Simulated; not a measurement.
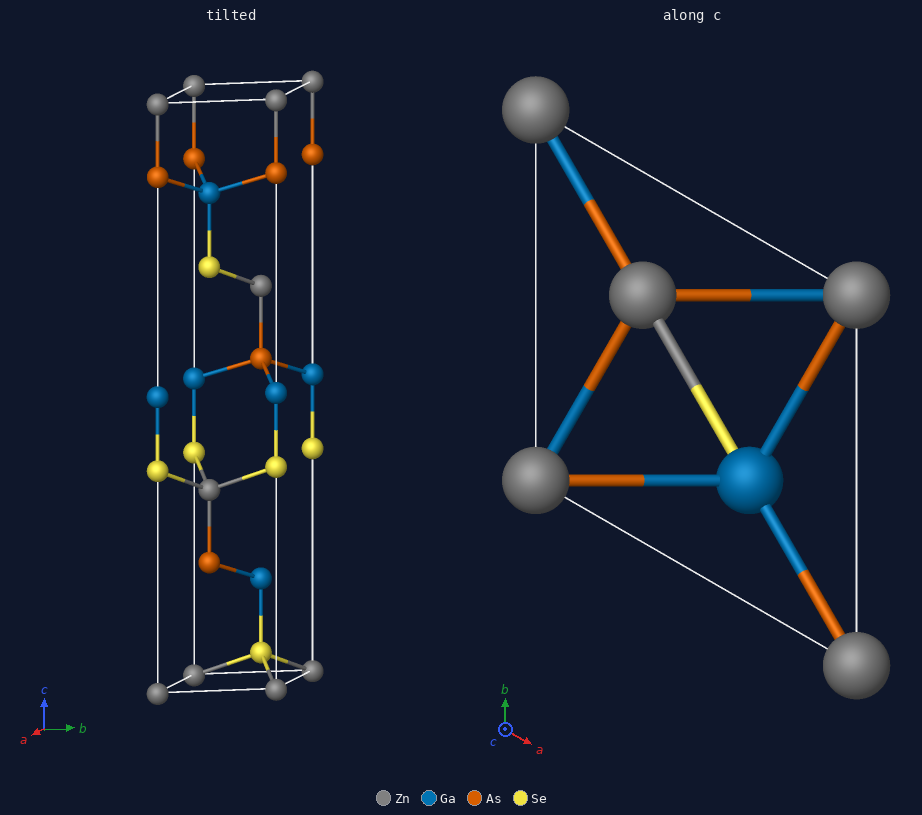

View slightly off an axis and along the c axis, drawn as a ball-and-stick model. The conventional unit cell is drawn as a box.

ZnGaAsSe, space group R3m (No. 160), a = 3.899 Å, b = 3.899 Å, c = 19.190 Å, α = 90.00°, β = 90.00°, γ = 120.00°. Provenance: a structure listed in the Materials Project. The cell was then strained or its atoms displaced on purpose. It was the input of a calculation with the program.

This one geometry was computed with an electronic-structure code (DFT, plane waves, PAW) at three levels of theory: r2SCAN, HSE06 and PBE. It was relaxed with r2SCAN and then strained.

Question: Which level gives the highest pressure at this volume, and what does that say about its equilibrium volume?

Answer: Highest: PBE (9.0 GPa), which points to the largest equilibrium volume. Lowest, with the smallest volume: r2SCAN (6.4 GPa). Levels within 0.5 GPa of each other can't be told apart.

Question: How does the band gap change with the level of theory?

Answer: PBE: a gap of 1.25 eV, direct; r2SCAN: a gap of 1.80 eV, direct; HSE06: a gap of 2.25 eV, direct.

Question: Collect the results in a table.

Answer:
| level | cutoff (eV) | k-mesh of the run's cell | gap (eV) | pressure (GPa) |
| --- | --- | --- | --- | --- |
| r2SCAN | 500 | 8×8×8 | 1.80 | 6.4 |
| HSE06 | 420 | 6×6×6 | 2.25 | 7.5 |
| PBE | 420 | 8×8×8 | 1.25 | 9.0 |

Gaps are taken on the k-mesh, the band path or extra points of each run.

Wall-clock times with 4 atoms in the input: PBE single point, 11 s; r2SCAN single point, 31 s; HSE06 single point, 7.5 min. They ran on 4 threads of Arm Neoverse N1. Launch command: `dft run input.yaml --threads 4 --pin off --max-ram 4608MiB --backend cpu --events-out ev --progress --plain --runs-dir out`. The times give a sense of scale, and aren't a controlled comparison. The hosts were shared, and the program was a development build.
